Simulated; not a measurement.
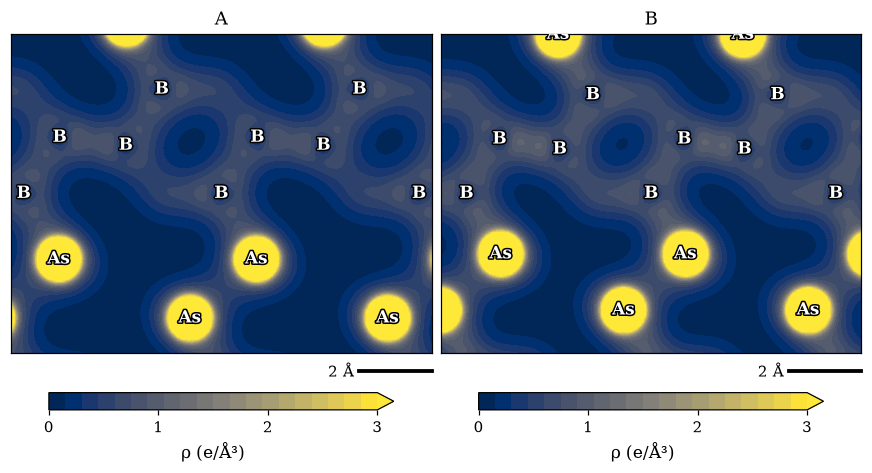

B$_{6}$As. The valence pseudo-density of two cells that differ in size and shape, on the (011̄) plane of each (indices in the axes of the calculation cell), at one length scale and on one colour scale; one has 8.3 and the other 10.1 Å³ an atom.

Space group R-3m; a cell that goes back to a database of computed crystals (as listed there, or changed since), not necessarily the ambient phase.

The calculation used DFT PBEsol, scalar-relativistic, plane waves, PAW.

In a PAW calculation such maps are meaningful between the atoms, not at the nuclei.

The larger cell:

```cif
data_structure
_symmetry_space_group_name_H-M 'P 1'
_symmetry_Int_Tables_number 1
_cell_length_a 5.4814
_cell_length_b 5.4814
_cell_length_c 5.4814
_cell_angle_alpha 70.173
_cell_angle_beta 70.173
_cell_angle_gamma 70.173
_cell_volume 140.99
loop_
_atom_site_label
_atom_site_type_symbol
_atom_site_fract_x
_atom_site_fract_y
_atom_site_fract_z
_atom_site_occupancy
B1 B 0.01352 0.01352 0.32367 1
B2 B 0.01352 0.32367 0.01352 1
B3 B 0.82290 0.27088 0.82290 1
B4 B 0.82290 0.82290 0.27088 1
B5 B 0.27088 0.82290 0.82290 1
B6 B 0.72912 0.17710 0.17710 1
B7 B 0.17710 0.72912 0.17710 1
B8 B 0.17710 0.17710 0.72912 1
B9 B 0.98648 0.67633 0.98648 1
B10 B 0.98648 0.98648 0.67633 1
B11 B 0.67633 0.98648 0.98648 1
B12 B 0.32367 0.01352 0.01352 1
As1 As 0.60021 0.60021 0.60021 1
As2 As 0.39979 0.39979 0.39979 1
```

The smaller cell: a = 5.121 Å, b = 5.121 Å, c = 5.121 Å, α = 71.15°, β = 71.15°, γ = 71.15°.

> Which is the denser cell? Describe the effect of the change.

Panel B is the smaller cell, by 17 % in volume. From the larger cell to the smaller, the shortest As–As contact goes from 2.47 to 2.32 Å, and the density at its midpoint from 0.57 to 0.72 e/Å³; B–As goes from 2.06 to 1.93 Å, and the density at its midpoint from 0.8 to 0.98 e/Å³; the pressure goes from −15 to 21 GPa; the Kohn–Sham gap goes from 2.1 eV to 2.6 eV.

Of two timed runs behind this (PBEsol fixed-volume relaxation; inputs of 14 atoms), the shorter took 15 s of wall time and the longer 20 s, on 4 threads of virtual AMD Turin (Zen 5). Launch command: `dft run input.yaml --threads 4 --pin off --max-ram 10240MiB --backend cpu --events-out ev --progress --plain --runs-dir out`. The hosts were shared with other jobs. The program was a development build.
